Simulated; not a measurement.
## Geometry relaxation, with input and output: C8N (part 4 of 4)

The same run, continued: C8N (slab, 9 atoms in the cell); DFT PBEsol, scalar-relativistic, plane waves, PAW, spin-polarised; cutoff 420 eV, 12×12×1 k-mesh, Gaussian smearing of 0.05 eV, collinear spins. The structure derives from an entry of the Crystallography Open Database. The input holds or restrains some coordinates. It belongs to a series of runs on one base structure; here: N over the place (0/4, 1/4) of the surface cell, its height relaxed.

Geometry of the input (Å; fractional positions):
```
2.4988  0.0000  0.0000
-1.2494  2.1640  0.0000
0.0000  0.0000  25.7639
C  0.3333  0.6667  0.3299
C  0.6667  0.3333  0.3502
C  0.6667  0.3333  0.4107
C  0.3333  0.6667  0.4310
C  0.3333  0.6667  0.5398
C  0.6667  0.3333  0.5404
C  0.6667  0.3333  0.6885
C  0.3333  0.6667  0.6885
N  0.3333  0.9167  0.7406
```

```
WARN: The output density's exchange-correlation potential varies sharply where the density is thin. Do not read a vacuum level from v_tot or v_xc, or from such a field of the output density. On a cell that repeats whose density bears no net charge and no dipole along the vacuum's axis use v_es (v_loc + v_h of the components); under efield.dipole_correction with no amplitude use v_es + v_field, which holds any external_charges[].barrier, or the levels of the report's work_function block, which leave it out; under a non-zero efield.amplitude the vacuum is tilted and has no level; on a cell that repeats and bears such a dipole with no correction it is tilted too, and efield.dipole_correction with no amplitude gives each side of its ramp a level where efield: is served; in a cell that repeats whose density bears a net charge (total_charge, or a fill off its count) it is curved and has none; of a slab under crystal.periodic whose density bears no net charge use v_es, which has a level on each side, short of where the two are joined; of another it falls or rises all the way out and has none; of a slab beside external_charges read slab_vacuum_level instead, which it has where they leave it neutral. The grid or the basis barely resolves most such structure, and the values can differ between equally converged runs; as a rule a tighter scf.convergence.dr2_threshold does not remove it. Where the density itself ripples (under the LDA too) a higher basis.ecutwfc lessens it. The files hold the spikes' plane waves up to the density's cutoff. Files: v_tot_of_output_density and the like, and their columns of v_z.tsv (output.write_potential); v_xc_of_output_density and the like, and their columns of v_comp_z.tsv (output.write_potential_components). Measured: with its Gaussian average of σ = 0.25 Å subtracted twice, the exchange-correlation potential is over 0.1 eV at 1149 of the grid points where the equally averaged density (valence and model cores) is under 1e-3 e/Å³, and 0.972 eV at the most among them, at an averaged density of 3.6e-7 e/Å³. The input density's (outcome.potential() and, of a run that writes arrays, v_tot and v_xc) is over 0.1 eV, so measured, at 1138 points of its own thin density, 0.939 eV at the most. See output.write_potential in the manual, Limitations
SCF converged after 9 iterations
Stability not checked: this state was not tested for a lower state beside it, because the mixer in use, unlike msr1, does not test its closes by its own steps (another_mixer; see scf.mixing.algorithm and scf.lower_state_search)
Magnetization: -0.0128 μB (18.4936 up, 18.5064 down)
Absolute magnetization: 1.3611 μB (∫|ρ↑−ρ↓|, with the PAW one-centre terms)
Spin contamination: 0.5346 ħ² per cell (⟨S²⟩ above its minimum at these occupations)
Per-site moments (μB) at R_I (Å): [(-0.272701323766912, 0.6329536511212647), (0.03484268199724362, 0.6329536511212647), (-0.037234730417110604, 0.6329536514832318), (0.2561802974009537, 0.6329536514832318), (-0.014325612242874876, 0.5951427275179203), (0.033473630902394844, 0.5951427275179203), (1.843462333217774e-5, 0.5951102397335227), (4.418865500658552e-5, 0.5951102397335227), (0.0002209795752849658, 0.6144898537690883)]
Free energy (F): -2343.035537 eV
Harris-Foulkes:  -2343.035537 eV  (|F-HF|=1.41e-10)
Internal energy: -2343.034510 eV  (E = F + TS)
E sigma→0 (E₀):  -2343.035023 eV
Entropy (-TS):   -0.001027 eV (-0.114 meV/atom)
Fermi energy:    0.990194 eV
Dipole field:    D = -0.080444 V/Å  (p = -0.061936 e·Å, saw-weighted, corrected)
Work function:   Φ+ = 7.4336 eV   Φ− = 5.3610 eV
Levels:          The Fermi level and band energies are counted from a zero that moves with the ramp; work functions are not
--- Per-component energies (eV) ---
  E_band       = -288.065213
  E_kinetic    = 848.167439
  E_local      = -24795.900625  (includes V_loc(G=0)·N_el)
  E_nonlocal   = 264.038072
  E_hartree    = 12007.484623
  E_xc         = -439.146086
  E_vxc        = -547.847829  (∫ρ·V_xc dr)
  E_paw        = -883.213867  (= ΣΔE_a)
  E_vpaw       = -71.117556  (= ΣTr[D̂ρ^β])
  E_aug_tail   = 0.000137  (compensation charges beyond the density's cutoff)
  E_efield     = 0.002491  (sawtooth field / dipole correction)
  E_vefield    = -0.373720  (∫n·V_field dr)
  E_ewald      = 10655.336404
  E_core_change = 0.196903  (= ΣΔE_core)
  E_smearing   = -0.001027  (= −TS)
  E_closure    = -0.000000  (closes the sum)
  Σ components = -2343.035537   (vs F -2343.035537, Δ=0.00e0)
--- Forces (eV/Å), atoms counted from 1 ---
  atom   1  C      0.00003299    -0.00007275     3.99956682
  atom   2  C     -0.00002366     0.00007950    -5.60321099
  atom   3  C     -0.00002268     0.00005637     5.49813736
  atom   4  C      0.00002943    -0.00001285    -3.96249156
  atom   5  C      0.00050355    -0.00118074     0.05900095
  atom   6  C      0.00042554     0.00112891     0.01664638
  atom   7  C     -1.87338031    -1.89992015    -0.44690315
  atom   8  C     -0.90495123     0.47943719     0.43699278
  atom   9  N      2.77738152     1.42048622     0.00225576
  max |Σ_I F_I| component: 5.64e-6 eV/Å
--- Band table (eV; the first three rows and the last of 148) ---
  k-point 0 ↑: bands = ["-21.8543", "-19.5371", "-18.3537", "-16.2937", "-13.2536", "-9.2591", "-6.6015", "-5.3338", "-3.8929", "-3.2790", "-2.1880", "-2.1879", "-1.9008", "-1.0488", "-1.0488", "0.6703", "0.6703", "1.2005", "2.1175", "2.4328", "4.4397", "6.3591", "7.1189", "7.5993", "7.5993", "7.7319", "8.0178", "8.2515", "8.8705"]
  k-point 1 ↑: bands = ["-21.6947", "-19.3651", "-18.1932", "-16.1306", "-13.1181", "-9.1029", "-6.4184", "-5.4237", "-4.4734", "-3.6298", "-2.8314", "-2.5156", "-1.9264", "-1.7519", "-1.3934", "-0.0376", "0.3420", "1.1809", "2.2644", "2.4903", "4.3738", "6.5599", "7.1184", "7.5778", "7.9606", "8.0915", "8.2727", "8.5864", "8.9194"]
  k-point 2 ↑: bands = ["-21.2197", "-18.8513", "-17.7134", "-15.6428", "-12.7405", "-8.6514", "-6.7129", "-5.8783", "-4.6698", "-4.4456", "-4.3748", "-3.8757", "-3.2837", "-2.1873", "-1.9837", "-1.1468", "-0.4200", "0.6451", "2.2876", "2.4424", "4.4914", "7.0557", "7.3566", "7.6400", "8.4960", "8.6173", "8.8260", "9.1941", "9.2413"]
  k-point 73 ↓: bands = ["-18.0140", "-14.3372", "-13.5916", "-13.2208", "-12.4237", "-12.1307", "-11.1994", "-9.8210", "-9.4460", "-6.8657", "-5.4600", "-5.4452", "-4.3885", "-3.9341", "-2.5782", "-1.7379", "-1.5337", "-0.5853", "0.1065", "1.4810", "2.7981", "5.2813", "6.0663", "6.5905", "7.7957", "8.9543", "9.1727", "9.8503", "10.7638"]
--- Relaxed structure (4 steps of the walk, 4 accepted, 0 SCFs on fresh bases) ---
  F+E_penalty+E_count = -2343.03553656 eV   max|allowed force component| = 2.256e-3 eV/Å
  atoms:
    - { symbol: C, position: [0.3333333333, 0.6666666667, 0.32991940149999993] }
    - { symbol: C, position: [0.6666666667, 0.3333333333, 0.35020419559999993] }
    - { symbol: C, position: [0.6666666667, 0.3333333333, 0.41066883759999995] }
    - { symbol: C, position: [0.3333333333, 0.6666666667, 0.43095363179999996] }
    - { symbol: C, position: [0.3333333333, 0.6666666667, 0.5397810204] }
    - { symbol: C, position: [0.6666666667, 0.3333333333, 0.5403661501999999] }
    - { symbol: C, position: [0.6666666667, 0.3333333333, 0.6885463835999999] }
    - { symbol: C, position: [0.3333333333, 0.6666666667, 0.6885498352] }
    - { symbol: N, position: [0.3333333332999999, 0.9166666667, 0.741040277373408] }
--- Löwdin populations: 9 sites ---
  site symbol       q [e]    m [muB]
     0      C      3.9458    -0.6615
     1      C      4.0004     0.1040
     2      C      4.0007    -0.1042
     3      C      3.9767     0.6115
     4      C      3.9593    -0.0434
     5      C      3.9667     0.0780
     6      C      3.8635    -0.0000
     7      C      3.8688     0.0001
     8      N      5.1261     0.0004
  spilling = 0.007891 (of n_electrons = 37.000000)
```

### File populations.tsv
```
# site	symbol	l	j	q_up	q_dn
# orbitals = lowdin
# n_electrons = 37.000000
# spilling = 0.007891
0	C	0_2S	-	0.483935	0.581461
0	C	1_2P	-	1.158206	1.722210
1	C	0_2S	-	0.489684	0.469607
1	C	1_2P	-	1.562519	1.478638
2	C	0_2S	-	0.469376	0.490094
2	C	1_2P	-	1.478874	1.562382
3	C	0_2S	-	0.579199	0.488633
3	C	1_2P	-	1.714903	1.193926
4	C	0_2S	-	0.458998	0.461666
4	C	1_2P	-	1.498985	1.539672
5	C	0_2S	-	0.460918	0.457054
5	C	1_2P	-	1.561461	1.487310
6	C	0_2S	-	0.449170	0.449160
6	C	1_2P	-	1.482557	1.482578
7	C	0_2S	-	0.442252	0.442236
7	C	1_2P	-	1.492170	1.492132
8	N	0_2S	-	0.885954	0.885952
8	N	1_2P	-	1.677282	1.676896
```

### Trajectory as extended XYZ (Å, eV, eV/Å), 4 frames, from step=1 to step=4
```
9
Lattice="2.4988 0.0000 0.0000 -1.2494 2.1640 0.0000 0.0000 0.0000 25.7639" Properties=species:S:1:pos:R:3:forces:R:3 step=1 energy=-2343.03459
C     0.0000    1.4427    8.5000    0.0000  -0.0001   3.9995
C     1.2494    0.7213    9.0226    0.0000   0.0001  -5.6033
C     1.2494    0.7213   10.5804    0.0000   0.0001   5.4981
C     0.0000    1.4427   11.1030    0.0000   0.0000  -3.9623
C     0.0000    1.4427   13.9068    0.0005  -0.0012   0.0587
C     1.2494    0.7213   13.9219    0.0004   0.0012   0.0164
C     1.2494    0.7213   17.7396   -1.9624  -1.9542  -0.4864
C     0.0000    1.4427   17.7397   -0.8924   0.4172   0.3356
N    -0.3124    1.9837   19.0797    2.8539   1.5370   0.1436
9
Lattice="2.4988 0.0000 0.0000 -1.2494 2.1640 0.0000 0.0000 0.0000 25.7639" Properties=species:S:1:pos:R:3:forces:R:3 step=2 energy=-2343.03486
C     0.0000    1.4427    8.5000    0.0000  -0.0001   3.9995
C     1.2494    0.7213    9.0226    0.0000   0.0001  -5.6032
C     1.2494    0.7213   10.5804    0.0000   0.0001   5.4980
C     0.0000    1.4427   11.1030    0.0000   0.0000  -3.9623
C     0.0000    1.4427   13.9068    0.0005  -0.0012   0.0587
C     1.2494    0.7213   13.9219    0.0004   0.0012   0.0164
C     1.2494    0.7213   17.7396   -1.9462  -1.9453  -0.4806
C     0.0000    1.4427   17.7397   -0.8947   0.4282   0.3515
N    -0.3124    1.9837   19.0818    2.8400   1.5171   0.1218
9
Lattice="2.4988 0.0000 0.0000 -1.2494 2.1640 0.0000 0.0000 0.0000 25.7639" Properties=species:S:1:pos:R:3:forces:R:3 step=3 energy=-2343.03552
C     0.0000    1.4427    8.5000    0.0000  -0.0001   3.9996
C     1.2494    0.7213    9.0226    0.0000   0.0001  -5.6032
C     1.2494    0.7213   10.5804    0.0000   0.0001   5.4981
C     0.0000    1.4427   11.1030    0.0000   0.0000  -3.9625
C     0.0000    1.4427   13.9068    0.0005  -0.0012   0.0590
C     1.2494    0.7213   13.9219    0.0004   0.0011   0.0167
C     1.2494    0.7213   17.7396   -1.8646  -1.8933  -0.4401
C     0.0000    1.4427   17.7397   -0.9067   0.4864   0.4525
N    -0.3124    1.9837   19.0936    2.7703   1.4069  -0.0201
9
Lattice="2.4988 0.0000 0.0000 -1.2494 2.1640 0.0000 0.0000 0.0000 25.7639" Properties=species:S:1:pos:R:3:forces:R:3 step=4 energy=-2343.03554
C     0.0000    1.4427    8.5000    0.0000  -0.0001   3.9996
C     1.2494    0.7213    9.0226    0.0000   0.0001  -5.6032
C     1.2494    0.7213   10.5804    0.0000   0.0001   5.4981
C     0.0000    1.4427   11.1030    0.0000   0.0000  -3.9625
C     0.0000    1.4427   13.9068    0.0005  -0.0012   0.0590
C     1.2494    0.7213   13.9219    0.0004   0.0011   0.0166
C     1.2494    0.7213   17.7396   -1.8734  -1.8999  -0.4469
C     0.0000    1.4427   17.7397   -0.9050   0.4794   0.4370
N    -0.3124    1.9837   19.0921    2.7774   1.4205   0.0023
```

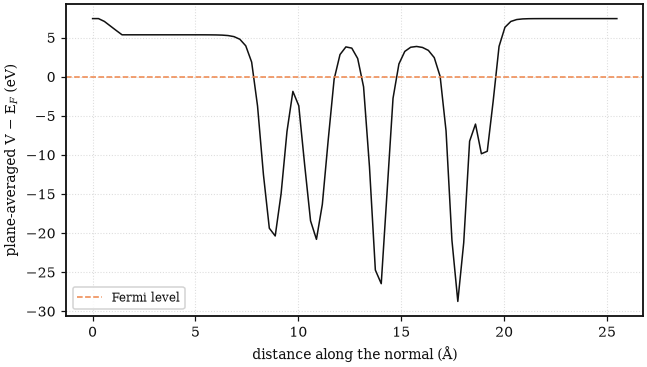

*Plane average of the electrostatic potential energy of an electron across the cell, from the Fermi level.*

The vacuum level lies 7.43 eV above the Fermi level on the upper side and 5.36 eV on the lower.

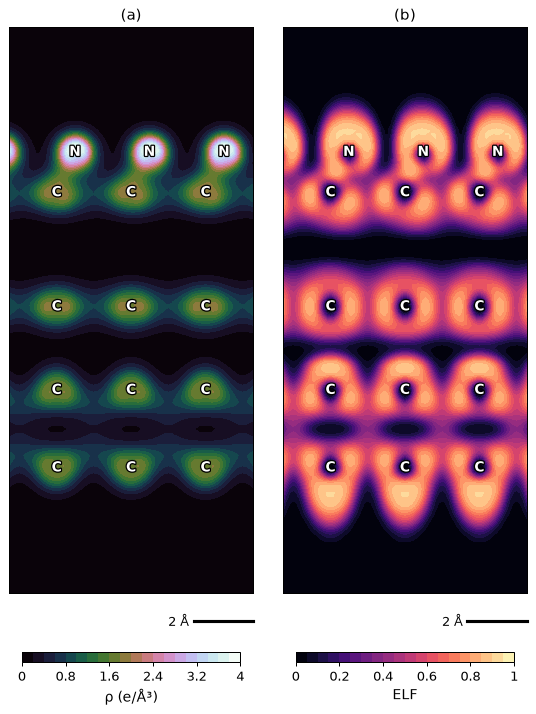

*(a) valence charge density (pseudo); (b) electron localisation function on the (100) plane of the calculation cell, a cut from vacuum to vacuum.*

The section cuts through C and N sites. C–N (1.49 Å): ρ at the midpoint is about 1.7 e/Å³; the ELF peaks at about 0.80 between the atoms, which marks a covalent bond. The density dies away to nearly zero in the vacuum. In a PAW calculation such maps are meaningful between the atoms, not at the nuclei.

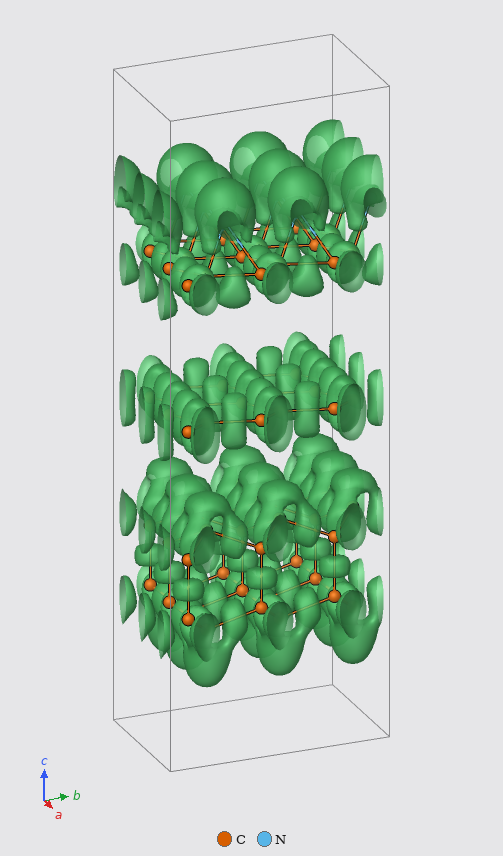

*Isosurface of the ELF at 0.75 (green), seen slightly off an axis. Core shells and regions of very low density are left out. Sticks mark near contacts.*

Values along some short contacts: C–N (1.49 Å): the ELF peaks at about 0.80 between the atoms (a shared electron pair).

### Summary

```csv
quantity,value
outcome,converged under the restraints of the input
electrons treated,37
free energy,−2343.0355 eV
"work function, top face",7.43 eV
"work function, bottom face",5.36 eV
Fermi energy,0.990 eV
gap on the k-point mesh,none (metallic)
net moment of the cell,−0.01 μB
integrated absolute moment,1.36 μB
final volume,139.32 Å³
work function (upper face),7.43 eV
"largest force (length of the vector) at the end, held atoms and coordinates included",5.603 eV/Å
wall time,85 s (CPU time 2.8 min)
peak memory,0.78 GiB
```

### Notes

Warnings of the run: the exchange-correlation potential is rough where the density is thin.

Hardware: 2 threads of AMD EPYC 9R45 (Zen 5). The host was shared with other jobs. The program was a development build.
